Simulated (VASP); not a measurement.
# MgCl2: 7 runs along one coordinate

System: MgCl2 (P-3m1, 3 atoms in the cell).
Method: Kohn-Sham DFT of a periodic cell, PBE, VASP PAW PBE potentials, recommended, no spin polarisation (VASP 6.6.1).

The 7 runs differ only in the geometry, by an even scaling of the cell at fixed fractional positions. The structure derives from an entry of the Crystallography Open Database.

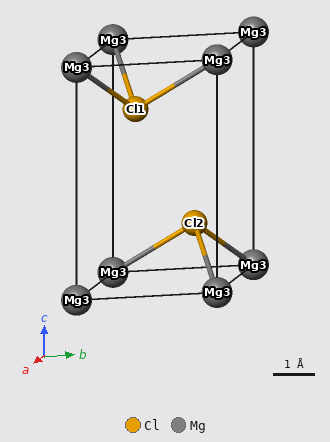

Figure 1. The structure of run 4 (ball-and-stick view of the cell of the calculation, seen slightly off an axis; atoms are numbered from 1 in the order of the input).

**INCAR of run 4**
```
PREC = Accurate
ENCUT = 520
EDIFF = 1E-7
ISMEAR = -1
SIGMA = 0.05
LREAL = F
LASPH = T
NELM = 100
ALGO = Normal
ISIF = 2
LWAVE = F
LCHARG = F
GGA = PE
NBANDS = 15
```

**KPOINTS of run 4**
```
regular mesh
0
Gamma
  8 8 5
```

**POSCAR of run 4**
```
MgCl2
1.0
    3.6410000000      0.0000000000      0.0000000000
   -1.8205000000      3.1531984952      0.0000000000
    0.0000000000      0.0000000000      5.9270000000
Cl Mg
2 1
Direct
    0.6666666667      0.3333333333      0.7700000000
    0.3333333333      0.6666666667      0.2300000000
    0.0000000000      0.0000000000      0.0000000000
```

Command:
```bash
cat potpaw_PBE.64/Cl/POTCAR potpaw_PBE.64/Mg/POTCAR > POTCAR
mpirun -np 1 vasp_std > vasp.out
```

Run 2 has the same physical settings and fractional positions; its lattice vectors (Å) are:
```
   3.591791    0.000000    0.000000
  -1.795896    3.110582    0.000000
   0.000000    0.000000    5.846896
```

**Results, with one run withheld**

| run | volume per atom (Å³) | free energy per atom, from the lowest run given (meV) | pressure (GPa) | gap on the mesh (eV) |
| --- | --- | --- | --- | --- |
| 1 | 21.321 | 27.35 | 4.70 | 5.88 |
| 2 | 21.775 | ? | ? | ? |
| 3 | 22.229 | 7.49 | 2.28 | 5.65 |
| 4 | 22.682 | 2.36 | 1.25 | 5.54 |
| 5 | 23.136 | 0.00 | 0.32 | 5.43 |
| 6 | 23.590 | 0.15 | −0.52 | 5.33 |
| 7 | 24.043 | 2.56 | −1.28 | 5.23 |

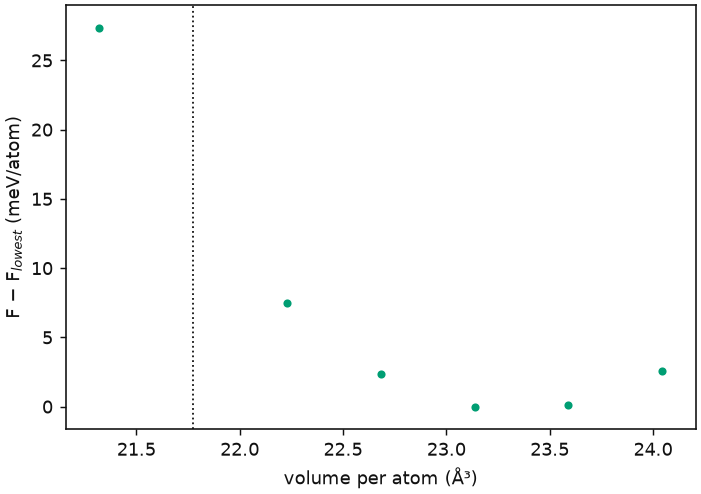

Figure 2. Free energy per atom of the runs given; the dotted line marks run 2.

Fit the runs given and predict run 2.

A cubic polynomial in V^(−2/3) (the Birch–Murnaghan form), fitted to the 6 runs given, misses them by under 0.01 meV per atom. With x = V^(−2/3) − 0.12435 Å⁻², it reads F = 1.4578 + 1794.5 x + 4.7823e+05 x² + 4.6942e+05 x³ (meV per atom). At run 2 it gives 15.71 meV per atom, and the run itself gives 15.71. The slope of the fit gives a pressure −dF/dV of 3.48 GPa there, and the run prints 3.43 GPa. The two needn't agree exactly: the fit is approximate, and the printed stress carries an error of its own. The fit has its minimum at 23.333 Å³ per atom, where V d²F/dV² gives 43.5 GPa. Cell shape and fractional positions are held, so this is the stiffness under even scaling; the relaxed bulk modulus wasn't computed and can be far lower in a crystal of layers, chains or molecules like this one. The gap on the mesh goes, without turning, from 5.88 eV in run 1 to 5.23 eV in run 7; run 2 has 5.76 eV. These are gaps of this functional on this mesh, which can miss the band edges; they aren't the measured gap.

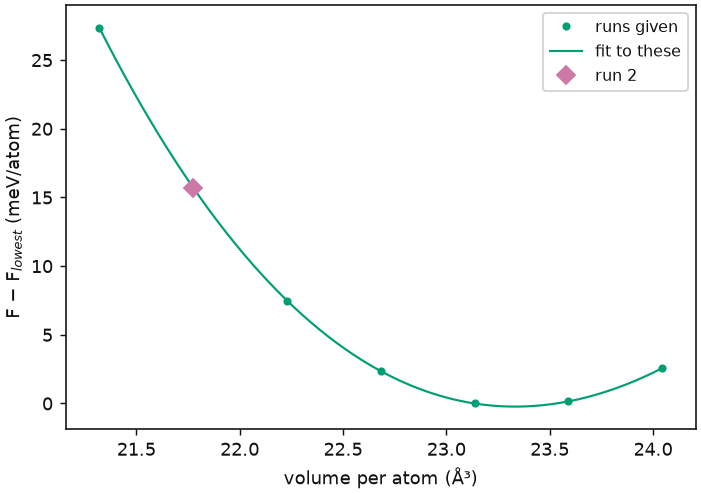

Figure 3. The fit and the withheld run.

**OSZICAR and lines of OUTCAR (run 2)**
```
N       E                     dE             d eps       ncg     rms          rms(c)
DAV:   1     0.851809475981E+02    0.85181E+02   -0.68338E+03  1216   0.900E+02
DAV:   2    -0.461706755261E+01   -0.89798E+02   -0.82673E+02  1737   0.166E+02
DAV:   3    -0.109534126925E+02   -0.63363E+01   -0.63154E+01  1606   0.504E+01
DAV:   4    -0.110205103238E+02   -0.67098E-01   -0.67089E-01  1452   0.617E+00
DAV:   5    -0.110217849949E+02   -0.12747E-02   -0.12745E-02  1606   0.864E-01    0.463E+00
DAV:   6    -0.107371208130E+02    0.28466E+00   -0.39848E-01  1270   0.359E+00    0.321E+00
DAV:   7    -0.107111432693E+02    0.25978E-01   -0.15454E-01  1494   0.227E+00    0.180E+00
DAV:   8    -0.107145890139E+02   -0.34457E-02   -0.10928E-02  1466   0.826E-01    0.471E-01
DAV:   9    -0.107143820833E+02    0.20693E-03   -0.59352E-04  1536   0.216E-01    0.106E-01
DAV:  10    -0.107144796921E+02   -0.97609E-04   -0.20233E-04  1466   0.934E-02    0.456E-02
DAV:  11    -0.107144861974E+02   -0.65053E-05   -0.43662E-05  1466   0.483E-02    0.271E-02
DAV:  12    -0.107144908080E+02   -0.46106E-05   -0.60587E-06  1438   0.179E-02    0.785E-03
DAV:  13    -0.107144912645E+02   -0.45647E-06   -0.23650E-07  1599   0.335E-03    0.331E-03
DAV:  14    -0.107144911303E+02    0.13412E-06   -0.92860E-08  1046   0.235E-03    0.540E-04
DAV:  15    -0.107144911841E+02   -0.53729E-07   -0.21764E-08   887   0.104E-03
   1 F= -.10714491E+02 E0= -.10714491E+02  d E =-.328290E-10
[... from OUTCAR:]
  free energy    TOTEN  =       -10.71449118 eV
  energy without entropy =      -10.71449118  energy(sigma->0) =      -10.71449118
 E-fermi :   1.4571     XC(G=0):  -8.5929     alpha+bet : -8.3806
  free  energy   TOTEN  =       -10.7144911841 eV
  energy  without entropy=      -10.7144911840  energy(sigma->0) =      -10.71449118
```

Wall-clock times with 3 atoms in the input: PBE single point, 31 s; PBE equation of state (6 runs), 29 to 41 s each. They ran on one MPI rank of Intel Xeon Platinum 8559C (Emerald Rapids). Each time covers all that its run computed. The hosts were shared, so the times are rough.
